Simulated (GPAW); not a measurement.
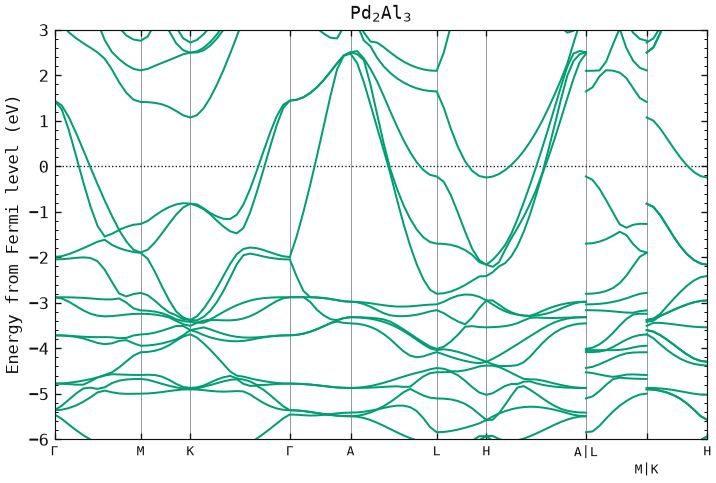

Write a caption that states what the plot shows.

Band structure of Pd₂Al₃, space group P-3m1 (No. 164), 5 atoms in the cell (a = 4.212 Å, c = 5.172 Å (hexagonal axes)). Computed with GPAW 26.7.0: PBEsol, PAW data sets generated in the run's folder for this functional, no spin polarisation, no spin-orbit coupling, 7×7×5 k mesh, 600 eV cutoff, Fermi-Dirac smearing of 0.05 eV. Energies are counted from the Fermi level.

A metal: 4 bands cross the Fermi level along this path. Bands cross the Fermi level on Γ–M, K–Γ, Γ–A, A–L, L–H, H–A and K–H, and not on M–K and L–M. At L the nearest levels lie 0.22 eV below and 1.65 eV above the Fermi level.

The k mesh is thin for a metal, so its Fermi level is uncertain. The cell comes from a database of computed structures, and whether it is the stable form of this composition wasn't checked. Bands are joined in order of energy, so crossings between the computed points show as kinks or gaps.

Cost: the PBEsol band structure behind this (5 atoms in its input) needed 4.8 min of wall time on one thread of Arm Neoverse V1. The host was shared, so the time is rough.
